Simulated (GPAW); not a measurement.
System: MoS₂ (space group P-6m2).

How it was computed, with GPAW 26.7.0: PAW DFT in plane waves, on a grid or in atomic orbitals, no spin polarisation; energies at scaled volumes of the given cell, shape and fractions fixed, counted from the fit's minimum, third-order Birch-Murnaghan fit. All runs: no spin polarisation.

occupations Fermi–Dirac; smearing width 0.05 eV; wave cutoff 600 eV.

Settings that differ: LDA: k mesh 8×8×2, potentials GPAW-PAW-data-sets-(gpaw-data-1.2.1); PBEsol: k mesh 10×10×2, potentials PAW-data-sets-made-by gpaw-setup-for-the-functional; r2SCAN: k mesh 8×8×2, potentials GPAW-PAW-data-sets-(gpaw-data-1.2.1).

Describe the result: the energy against volume, with one curve for each functional. The cases: LDA; PBEsol; r2SCAN.

The fitted equilibrium volumes, smallest first, are LDA 48.673, PBEsol 49.615, r2SCAN 50.809 Å³/atom. The fitted bulk moduli, smallest first, are r2SCAN 52.2, PBEsol 54.4, LDA 56.9 GPa.

LDA:
| volume (Å³/atom) | energy (meV/atom) |
| --- | --- |
| 47.69 | 3.65 |
| 48.71 | 0.01 |
| 49.72 | 3.85 |
| 50.73 | 14.42 |
| 51.75 | 30.96 |
| 52.76 | 52.87 |
| 53.78 | 79.58 |

PBEsol:
| volume (Å³/atom) | energy (meV/atom) |
| --- | --- |
| 47.69 | 13.61 |
| 48.71 | 2.93 |
| 49.72 | 0.04 |
| 50.73 | 4.11 |
| 51.75 | 14.45 |
| 52.76 | 30.37 |
| 53.78 | 51.31 |

r2SCAN:
| volume (Å³/atom) | energy (meV/atom) |
| --- | --- |
| 47.69 | 34.79 |
| 48.71 | 15.25 |
| 49.72 | 3.94 |
| 50.73 | 0.05 |
| 51.75 | 2.73 |
| 52.76 | 11.47 |
| 53.78 | 25.61 |

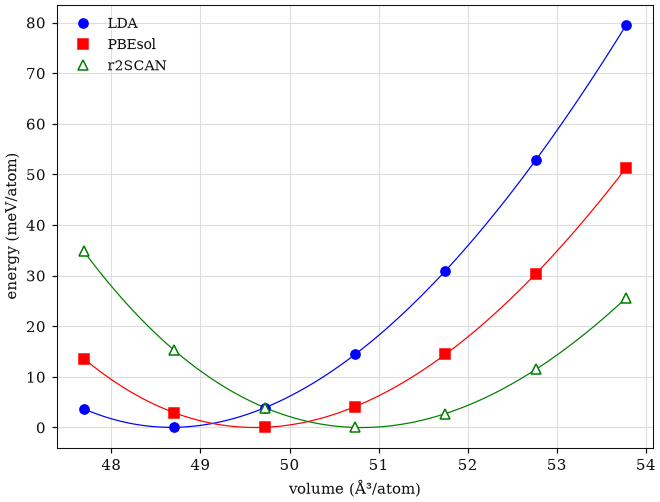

Keep in mind: the atomic fractions, and in a volume scan the shape, are frozen while scaling, which makes layered, chain and framework solids too stiff.

Wall-clock times with 3 atoms in the input: PBEsol equation of state, 2.2 min on 4 MPI ranks of Arm Neoverse V1; r2SCAN equation of state, 2.2 min on 4 MPI ranks of Intel Xeon 6975P-C (Granite Rapids); LDA equation of state, 4.7 min on one thread of Arm Neoverse V2. Each time covers all that its run computed. The hosts were shared with other jobs.
